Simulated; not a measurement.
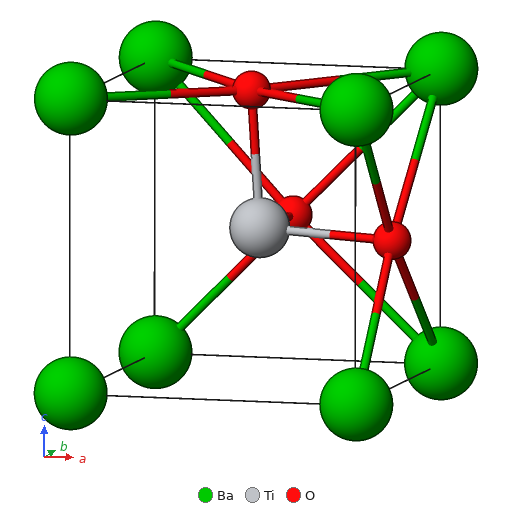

System: BaTiO₃, space group R3m (No. 160). The picture shows the cell.

Input of the run:
```
crystal:
  lattice:
    - [2.8603720851, 1.6514365933, 2.3460535783]
    - [-2.8603720851, 1.6514365933, 2.3460535783]
    - [0.0, -3.3028731867, 2.3460535783]
  atoms:
    - { symbol: Ba, position: [0.0026800181, 0.0026800181, 0.0026800181] }
    - { symbol: Ti, position: [0.5127992509, 0.5127992509, 0.5127992509] }
    - { symbol: O, position: [0.4903227049, 0.4903227049, 0.9825753212] }
    - { symbol: O, position: [0.4903227049, 0.9825753212, 0.4903227049] }
    - { symbol: O, position: [0.9825753212, 0.4903227049, 0.4903227049] }
basis:
  ecutwfc: 420
kpoints:
  mp_grid: { grid: [6, 6, 6] }
hamiltonian:
  xc: pbe
  hubbard: { sites: [{ species: Ti, l: d, u_eff: 4.0 }] }
scf:
  occupations: { method: fixed }
output:
  forces: true
  stress: true
  eigenvalues: true
  polarization: {}
elastic:
  mode: clamped_ion
  stencil: two_point
```

Launched with:
```bash
dft run input.yaml --threads 2 --pin off --max-ram 7168MiB --backend cpu --events-out ev --progress --plain --runs-dir out
```

Calculation: proper piezoelectric stress tensor of an insulator from Berry phases at small strains, Voigt columns xx yy zz yz xz xy, Cartesian axes of the cell vectors; plane waves with PAW datasets, Γ-centred k mesh. Level: PBE+U, no spin polarisation. Hubbard U_eff: Ti d 4 eV.

- wave cutoff: 420 eV
- k mesh: 6×6×6
- occupations: fixed
- pressure: 0 GPa
- ions: clamped
- strain amplitude: 0.002

Predict the piezoelectric tensor e in Voigt notation.

The largest components, equal in size at 0.234 C/m², are e16, e21 and e22. Eight components exceed 1 % of the largest: e15 = −0.171, e16 = −0.234, e21 = −0.234, e22 = 0.234, e24 = −0.171, e31 = −0.051, e32 = −0.051, e33 = 0.209 C/m².

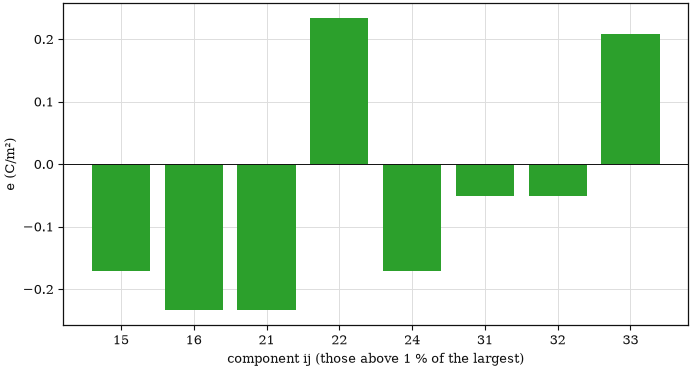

Cost: the PBE+U elastic-constant run behind this (5 atoms in its input) took 94 s of wall time on 2 threads of Arm Neoverse V1, with a peak memory of 0.5 GiB. The host was shared with other jobs. The program was a development build.
